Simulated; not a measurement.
# Optical-spectrum calculation of Al3Cu

- system: Al3Cu (P4/mmm, 4 atoms in the cell)
- method: DFT PBEsol, scalar-relativistic, plane waves, PAW, no spin polarisation

The structure derives from a Materials Project entry. It belongs to a series of runs on one base structure; here: independent-particle dielectric function. Figures and captions count atoms from 1; the log counts them from 0 in places.

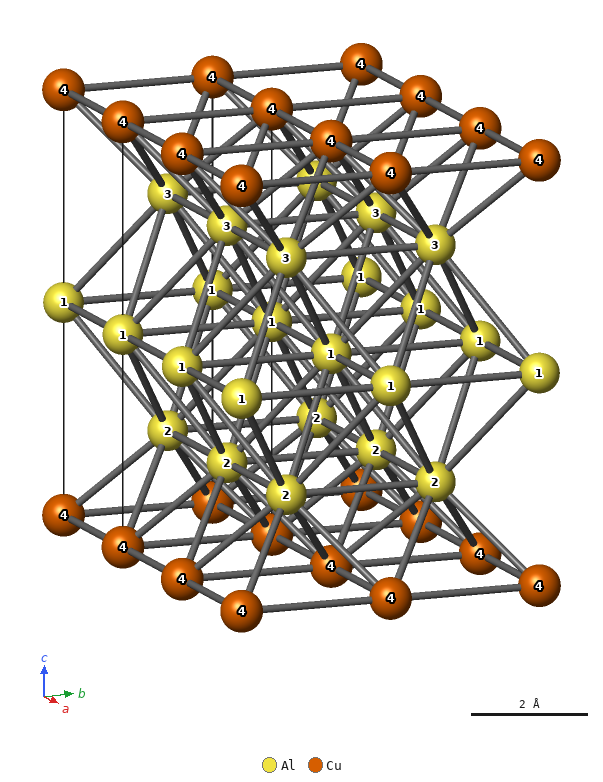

Fig. 1: The structure as given in the input (ball-and-stick view of the cell of the calculation, repeated 3 × 2 × 1, seen slightly off an axis; atoms are numbered from 1 in the order of the input). Near neighbours in the crystal (not all of them lie inside the picture): Al has 12 Al at 2.79 to 2.89 Å; Al has 8 Al at 2.79 to 2.89 Å and 4 Cu at 2.59 Å; Cu has 8 Al at 2.59 Å and 4 Cu at 2.79 Å.

### Input file
```yaml
crystal:
  lattice:
    - [2.7859707306, 0.0, 0.0]
    - [0.0, 2.7859707306, 0.0]
    - [0.0, 0.0, 7.5697807095]
  atoms:
    - { symbol: Al, position: [0.0, 0.0, 0.5] }
    - { symbol: Al, position: [0.5, 0.5, 0.2213906887] }
    - { symbol: Al, position: [0.5, 0.5, 0.7786093113] }
    - { symbol: Cu, position: [0.0, 0.0, 0.0] }
basis:
  ecutwfc: 420
kpoints:
  mp_grid: { grid: [16, 16, 6] }
hamiltonian:
  xc: pbesol
scf:
  occupations: { method: fermi_dirac, width: 0.15 }
  n_extra_bands: 16
output:
  eigenvalues: true
  optics: { e_range: [0, 14], sigma: 0.1, nscf_kmesh: { grid: [24, 24, 10] } }
checkpoint:
  read: start.run
  write: ck
  compress: false
  write_wavefunctions: false
  write_every: 100000
```

Hardware: 1 thread of Arm Neoverse V2, 24 GiB of memory available, shared host.

Run as:
```bash
dft run input.yaml --threads 1 --pin off --max-ram 3072MiB --backend cpu --events-out ev --progress --plain --runs-dir out
```

### Output
```
Warning: checkpoint.read: basis.xc_grid differs: saved 2, current 1 (points along each axis for each point of the dense box; where the key is left out runs that use forces, runs that use the stress, dielectric runs by a finite field, finite-displacement phonons, runs of phonons.displacement_patterns under a GGA or a meta-GGA, phonons by method: dfpt, dielectric runs by the response, runs on support functions, runs on PAW files under a meta-GGA or a hybrid on one, runs at kind: all_electron or under a hybrid on a GGA, runs under a text's formulas of a gradient, and runs on PAW files that evaluate rPW86 or Becke's exchange or LYP's correlation can take a finer level, which can go by the root key accuracy; a number is taken as typed: the saved number, typed, holds this deck to the state's level, where the deck is accepted there); the SCF iterates at this deck's level from the saved density; a trajectory continued from that state goes on on another energy surface; basis.xc_grid: 2, typed and accepted, keeps it on the saved one
scf.n_extra_bands = 16 over 14 filled bands (N_el = 28.0): the run solves 30 bands
Engine: dft, aarch64-unknown-linux-gnu
Pseudopotentials: kind: paw
Pseudopotential: Al, paw, valence charge 3, recommended cutoff 420 eV (normal), Al.paw
Pseudopotential: Cu, paw, valence charge 19, recommended cutoff 420 eV (normal), Cu.paw
Functional definition: PBEsol
  exchange = pbesol_x
  correlation = pbesol_c
Crystal: 4 atoms, lattice volume = 58.754 Å³
Basis set: ecut = 420 eV, 1189 PW (Γ)
Bands: 30, of which v1, the nominal top of the filled ones, is band 14 counted from 1 (13 counted from 0)
Symmetry: 16 space group operations
Space group: P4/mmm (ITA 123), of the structure as read, at distance tolerance 3.9e-5 Å
k-points: 180 of 1536
Non-local potential: Al, projectors of the file, l = 0: 2, l = 1: 2, l = 2: 1
Non-local potential: Cu, projectors of the file, l = 0: 3, l = 1: 2, l = 2: 3, l = 3: 1
PAW form: soft (Blöchl's): semilocal exchange-correlation on the pseudo side does not see the compensation charge
PAW frozen core: Al, regenerated for the run's functional, and the local potential with it (the file was generated under x = pbe(κ = 0.804, μ = 0.2195149727645171), c = pbe(β = 0.06672455060314922))
PAW frozen core: Cu, regenerated for the run's functional, and the local potential with it (the file was generated under x = pbe(κ = 0.804, μ = 0.2195149727645171), c = pbe(β = 0.06672455060314922))
PAW one-centre angular grid: Al, 110 points (default); XC on 64 Gauss nodes
PAW one-centre angular grid: Cu, 590 points (default); XC on 64 Gauss nodes
Initial density: read from a saved state, or passed on in memory by an earlier SCF of this step, an earlier step, the calling program or the single point that the run made first
Initial wavefunctions: pseudopotential atomic-orbital guess
Functional: x = pbesol(κ = 0.804, μ = 0.12345679012345678), c = pbesol(β = 0.046)
iter 1 solved again at ethr=4.16e-7 eV; its pass at ethr=3.10e-3 eV (dr2=1.16e-4 eV) is discarded
SCF iter   1: F=—  HF=-8162.846131 eV  |F-HF|=—  |Δ(HF+E_count)|=         —  Δρ=1.09e-6  dr2=3.11e-10  ethr=4.16e-7  ⟨swp⟩=3.3  Hψ=39974  notcnv=0  defer=1
eigensolver tolerance schedule: the retry pair's looser diagonalisation over-reported the residual by 374130.73 of it (diagonalisation noise at an unbounded share of the residual, at the tolerance the schedule requests for it); recorded, not acted on — ethr = c·dr2/N_el stays at c = 1.0e-1
preconditioner: auto → Kerker (q_TF=auto, 2.411 Å⁻¹)  [metal: Δε(μ)=0.005 eV  Ē_g=13.179 eV  σ=0.150 eV  W_gap=0.01  n_scr=16 (ndim 8)  ℏωp=21.7 eV  f_vac=0.000  D(μ)=1.42/eV (n_scr^D=4)]
SCF iter   2: F=—  HF=-8162.846132 eV  |F-HF|=—  |Δ(HF+E_count)|=   1.50e-6  Δρ=6.30e-7  dr2=1.10e-10  ethr=1.11e-12  ⟨swp⟩=3.0  Hψ=10381  notcnv=0  defer=1
SCF iter   3: F=—  HF=-8162.846132 eV  |F-HF|=—  |Δ(HF+E_count)|=  3.27e-11  Δρ=2.97e-7  dr2=3.48e-11  ethr=1.00e-12  ⟨swp⟩=1.0  Hψ=5356  notcnv=0  defer=1
iter 4 did not close the SCF: its close was put off for the readings that it lacked (scf_convergence_deferred on its scf_iter line)
SCF iter   4: F=-8162.846132 eV  HF=-8162.846132 eV  |F-HF|=1.82e-12  |Δ(HF+E_count)|=  3.64e-12  Δρ=6.79e-8  dr2=1.25e-12  ethr=1.00e-12  ⟨swp⟩=1.0  Hψ=5356  notcnv=0  defer=1
iter 5 did not close the SCF: its close was put off for the readings that it lacked (scf_convergence_deferred on its scf_iter line)
SCF iter   5: F=-8162.846132 eV  HF=-8162.846132 eV  |F-HF|=0.00e0  |Δ(HF+E_count)|=  1.82e-12  Δρ=2.97e-8  dr2=2.15e-13  ethr=1.00e-12  ⟨swp⟩=1.0  Hψ=5356  notcnv=0  defer=1
iter 6 did not close the SCF: its close was put off for the readings that it lacked (scf_convergence_deferred on its scf_iter line)
SCF iter   6: F=-8162.846132 eV  HF=-8162.846132 eV  |F-HF|=1.82e-12  |Δ(HF+E_count)|=  1.82e-12  Δρ=4.44e-9  dr2=8.45e-15  ethr=1.00e-12  ⟨swp⟩=1.0  Hψ=5364  notcnv=0  defer=1
iter 7 did not close the SCF: its close was put off for the readings that it lacked (scf_convergence_deferred on its scf_iter line)
SCF iter   7: F=-8162.846132 eV  HF=-8162.846132 eV  |F-HF|=4.55e-12  |Δ(HF+E_count)|=  9.09e-13  Δρ=1.77e-9  dr2=1.10e-15  ethr=1.00e-12  ⟨swp⟩=1.0  Hψ=5351  notcnv=0  defer=1
SCF iter   8: F=-8162.846132 eV  HF=-8162.846132 eV  |F-HF|=1.82e-12  |Δ(HF+E_count)|=  9.09e-13  Δρ=2.16e-10  dr2=2.04e-17  ethr=1.00e-12  ⟨swp⟩=2.2  Hψ=14082  notcnv=0
SCF 1 converged in 8 iterations: F = -8162.846132 eV  dr2 = 2.04e-17
  greatest PAW one-centre occupation: 1.000 electrons in one spin orbital (limit 2), on the Cu atom at site 3 (counted from 0), in its partial waves of l = 0
NSCF: frozen V_eff on 546 k-points
Optics k sum: 0 of 546 k-points
Optics k sum: 28 of 546 k-points
Optics k sum: 55 of 546 k-points
Optics k sum: 82 of 546 k-points
Optics k sum: 110 of 546 k-points
Optics k sum: 137 of 546 k-points
Optics k sum: 164 of 546 k-points
Optics k sum: 192 of 546 k-points
Optics k sum: 219 of 546 k-points
Optics k sum: 246 of 546 k-points
Optics k sum: 273 of 546 k-points
Optics k sum: 301 of 546 k-points
Optics k sum: 328 of 546 k-points
Optics k sum: 355 of 546 k-points
Optics k sum: 383 of 546 k-points
Optics k sum: 410 of 546 k-points
Optics k sum: 437 of 546 k-points
Optics k sum: 465 of 546 k-points
Optics k sum: 492 of 546 k-points
Optics k sum: 519 of 546 k-points
Optics k sum: 546 of 546 k-points
Optics k sum: 0 of 546 k-points
Optics k sum: 28 of 546 k-points
Optics k sum: 55 of 546 k-points
Optics k sum: 82 of 546 k-points
Optics k sum: 110 of 546 k-points
Optics k sum: 137 of 546 k-points
Optics k sum: 164 of 546 k-points
Optics k sum: 192 of 546 k-points
Optics k sum: 219 of 546 k-points
Optics k sum: 246 of 546 k-points
Optics k sum: 273 of 546 k-points
Optics k sum: 301 of 546 k-points
Optics k sum: 328 of 546 k-points
Optics k sum: 355 of 546 k-points
Optics k sum: 383 of 546 k-points
Optics k sum: 410 of 546 k-points
Optics k sum: 437 of 546 k-points
Optics k sum: 465 of 546 k-points
Optics k sum: 492 of 546 k-points
Optics k sum: 519 of 546 k-points
Optics k sum: 546 of 546 k-points
Optics k sum: 0 of 546 k-points
Optics k sum: 28 of 546 k-points
Optics k sum: 55 of 546 k-points
Optics k sum: 82 of 546 k-points
Optics k sum: 110 of 546 k-points
Optics k sum: 137 of 546 k-points
Optics k sum: 164 of 546 k-points
Optics k sum: 192 of 546 k-points
Optics k sum: 219 of 546 k-points
Optics k sum: 246 of 546 k-points
Optics k sum: 273 of 546 k-points
Optics k sum: 301 of 546 k-points
Optics k sum: 328 of 546 k-points
Optics k sum: 355 of 546 k-points
Optics k sum: 383 of 546 k-points
Optics k sum: 410 of 546 k-points
Optics k sum: 437 of 546 k-points
Optics k sum: 465 of 546 k-points
Optics k sum: 492 of 546 k-points
Optics k sum: 519 of 546 k-points
Optics k sum: 546 of 546 k-points
SCF converged after 8 iterations
Free energy (F): -8162.846132 eV
Harris-Foulkes:  -8162.846132 eV  (|F-HF|=1.82e-12)
Internal energy: -8162.743040 eV  (E = F + TS)
E sigma→0 (E₀):  -8162.794586 eV
Entropy (-TS):   -0.103092 eV (-25.773 meV/atom)
Fermi energy:    10.193628 eV
--- Per-component energies (eV) ---
  E_band       = -451.710595
  E_kinetic    = 370.780287
  E_local      = -7530.722933  (includes V_loc(G=0)·N_el)
  E_nonlocal   = 419.433316
  E_hartree    = 3474.699217
  E_xc         = -208.748297
  E_vxc        = -204.861151  (∫ρ·V_xc dr)
  E_paw        = -2988.026808  (= ΣΔE_a)
  E_vpaw       = -455.738802  (= ΣTr[D̂ρ^β])
  E_aug_tail   = 0.000254  (compensation charges beyond the density's cutoff)
  E_ewald      = -1700.421694
  E_core_change = 0.263619  (= ΣΔE_core)
  E_smearing   = -0.103092  (= −TS)
  E_closure    = 0.000000  (closes the sum)
  Σ components = -8162.846132   (vs F -8162.846132, Δ=0.00e0)
--- Band table (eV; the first three rows and the last of 180) ---
  k-point 0: bands = ["-103.1374", "-60.6960", "-60.6182", "-60.6182", "-1.0171", "1.4168", "1.6872", "5.6794", "5.7743", "6.5679", "6.5679", "6.9620", "8.4475", "10.7585", "16.5172", "16.7430", "16.7430", "18.0557", "19.1272", "19.1272", "19.2406", "19.2406", "20.2284", "20.6545", "20.6728", "21.8767", "22.5874", "24.4030", "25.4160", "25.4160"]
  k-point 1: bands = ["-103.1374", "-60.6959", "-60.6182", "-60.6182", "-0.9445", "0.7696", "2.4542", "5.6795", "5.6968", "6.5679", "6.5679", "6.9620", "7.7994", "11.6017", "16.5151", "16.8125", "16.8125", "18.0320", "18.4502", "18.4502", "19.1206", "20.0373", "20.0373", "20.3071", "20.7088", "22.4407", "23.3085", "24.5287", "24.5287", "24.6685"]
  k-point 2: bands = ["-103.1374", "-60.6959", "-60.6182", "-60.6182", "-0.7271", "0.1347", "3.4331", "5.3305", "5.6795", "6.5679", "6.5679", "6.9620", "6.9714", "13.1342", "16.5110", "17.0198", "17.0198", "17.1907", "17.8449", "17.8449", "17.9878", "20.4691", "20.7525", "20.9984", "20.9984", "22.2375", "23.2953", "23.2953", "24.6296", "25.2893"]
  k-point 179: bands = ["-103.1348", "-60.6926", "-60.6365", "-60.6365", "4.7971", "5.5091", "5.5091", "6.3453", "7.3467", "8.3209", "8.3209", "8.5573", "8.5573", "9.6294", "9.6659", "10.7861", "11.7774", "13.4678", "13.4678", "13.8345", "13.8345", "14.8660", "15.0764", "15.1192", "15.6667", "23.0362", "23.0991", "23.0991", "23.2148", "23.2148"]
```

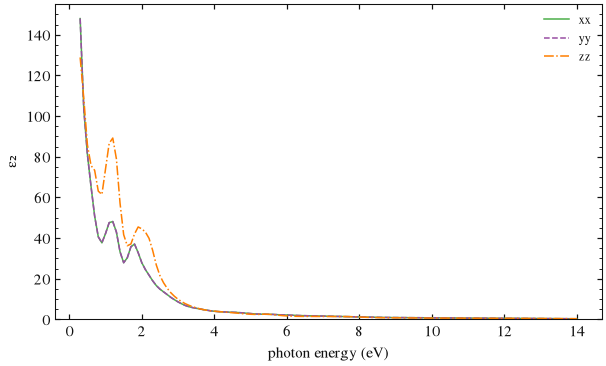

Fig. 2: Imaginary part of the dielectric function from interband transitions of independent particles. Its largest value, about 140 on average over the axes, is at 0.3 eV.

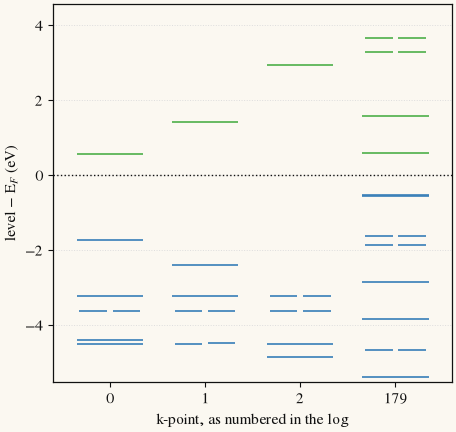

Fig. 3: Kohn–Sham levels near the Fermi level (dotted) at the few k-points that the log prints; levels within 0.02 eV of each other stand side by side. The system is metallic on the full mesh.

### Summary

| quantity | value |
| --- | --- |
| outcome | converged |
| space group (tolerance 0.01 Å) | P4/mmm (123) |
| electrons treated | 28 |
| free energy | −8162.8461 eV |
| Fermi energy | 10.194 eV |
| gap on the k-point mesh | none (metallic) |
| wall time | 5.6 min |
| peak memory | 2.1 GiB |

### Remarks

Results are sensitive to the k-point mesh. The program warns: the optical spectrum is taken on partly filled bands.
